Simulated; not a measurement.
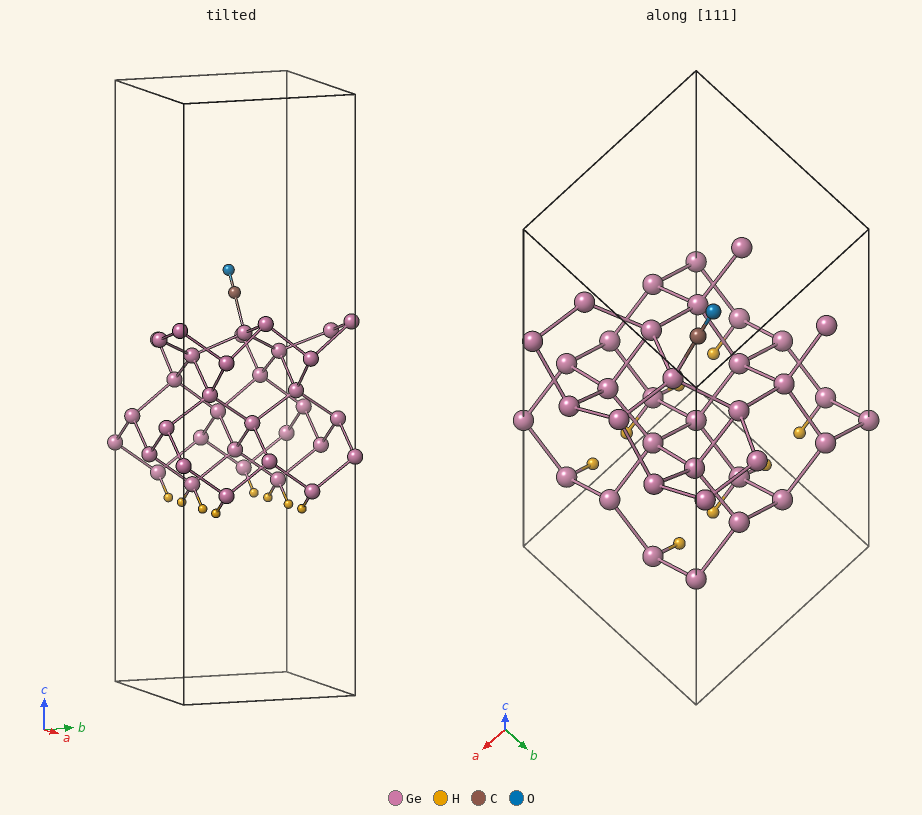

The image is a ball-and-stick drawing of a crystal, viewed slightly off an axis and along [111]. Thin lines show the simulation cell, with boundary atoms drawn in all their periodic places. Cell: a = 8.060 Å, b = 8.060 Å, c = 26.494 Å, α = 90.00°, β = 90.00°, γ = 90.00°.

What structure is drawn here?

Its composition is Ge₂₄H₈CO. It has 34 atoms to the cell (24 Ge, 8 H, 1 C, 1 O).

The cell started as a structure based on an entry of the Crystallography Open Database, from which, or from its relaxed cell, a slab was cut and an adsorbate added. Earlier steps of the study may have refined or changed the cell and positions. It was run through an electronic-structure code as a DFT input.

The PBE+D3(BJ) single point behind this (34 atoms in its input) took 23 s of wall time on 8 threads of Intel Xeon Platinum 8488C (Sapphire Rapids), with a peak memory of 7.1 GiB. The host was shared with other jobs. The program was a development build.
